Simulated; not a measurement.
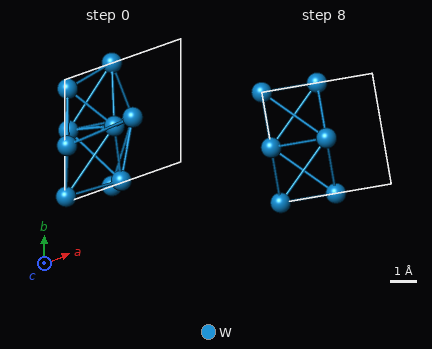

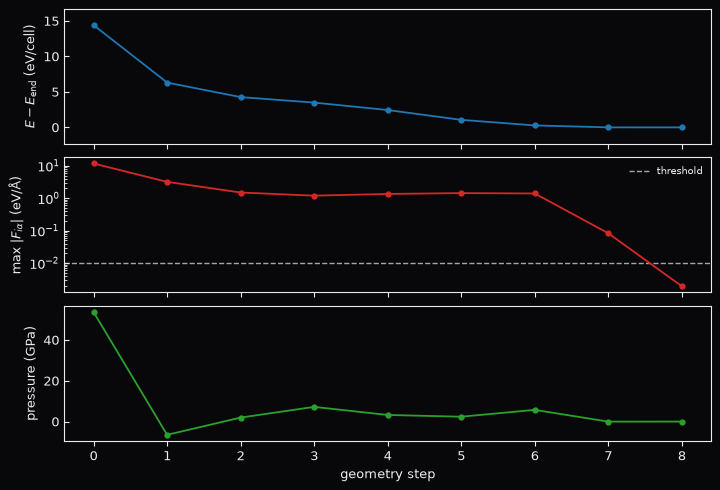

First and last geometry of a relaxation of solid W (set up in P1), with the history of the run. Style: ball-and-stick. Shown: the cell of the calculation, reduced to other axes, along the c axis. Lengths and directions refer to the drawn axes.

Case: all atoms moved at random, sigma 0.25 Å for each component; relaxed back.

These are results of DFT PBEsol, scalar-relativistic, plane waves, PAW, not measurements.

Input
```yaml
crystal:
  lattice:
    - [-3.9979915338, -3.9979915338, 0.0]
    - [0.0, -3.9979915338, 3.9979915338]
    - [-3.9979915338, 0.0, 3.9979915338]
  atoms:
    - { symbol: W, position: [0.5000909142, -0.084341891, -0.0022624798] }
    - { symbol: W, position: [0.0457423969, -0.0268081814, -0.0309236885] }
    - { symbol: W, position: [0.4576478224, 0.56156157, -0.0398888841] }
    - { symbol: W, position: [0.0020753903, 0.5376488748, 0.053432379] }
    - { symbol: W, position: [0.5771736512, -0.0738397458, 0.4642023516] }
    - { symbol: W, position: [0.0183201561, -0.0101099203, 0.5034570425] }
    - { symbol: W, position: [0.4811848633, 0.5837563291, 0.5067192342] }
    - { symbol: W, position: [-0.0822351944, 0.5121329646, 0.5452640452] }
basis:
  ecutwfc: 420
kpoints:
  mp_grid: { grid: [8, 8, 8] }
hamiltonian:
  xc: pbesol
scf:
  occupations: { method: gaussian, width: 0.15 }
output:
  forces: true
  stress: true
  eigenvalues: true
relax:
  adjacent_minimum: "off"
  f_tol: 0.01
  max_steps: 80
  cell: { stress_tol: 0.1 }
```

Run as
```bash
dft run input.yaml --threads 2 --pin off --max-ram 5120MiB --backend cpu --events-out ev --progress --plain --runs-dir out
```

**What do the curves and the structures tell?**

The run was cut off at its time limit before the program reported convergence, but its last step already meets the force threshold: the largest component is 0.0019 eV/Å against 0.01 eV/Å. The pressure is within 0.01 GPa of its target. The energy falls by 14.415 eV per cell of the calculation in 8 geometry steps. Largest force component: 12 eV/Å at the start, 0.0019 eV/Å at the end. The pressure goes from 53.65 to 0.01 GPa. W1 moves most relative to the cell: 0.46 Å along −a. The volume changes by −1.9 %, with a 5.654 → 5.462 Å (−3.4 %), b 5.654 → 5.461 Å (−3.4 %), c 5.654 → 6.304 Å (+11.5 %), α 60.0° → 54.7°, β 60.0° → 54.7°, γ 60.0° → 70.5°. Some distances before and after: W4–W5 4.803 → 3.154 Å, W2–W7 4.595 → 3.154 Å, W1–W8 4.576 → 3.154 Å, W3–W6 4.132 → 3.154 Å. New near contacts form, among them: W3–W6 (4.13 → 3.15 Å). The space group (tolerance 0.01 Å) goes from P1 (No. 1) to Im-3m (No. 229). Cost: 17 min on 2 threads of Arm Neoverse V2, on a shared host, peak memory 1.7 GiB.
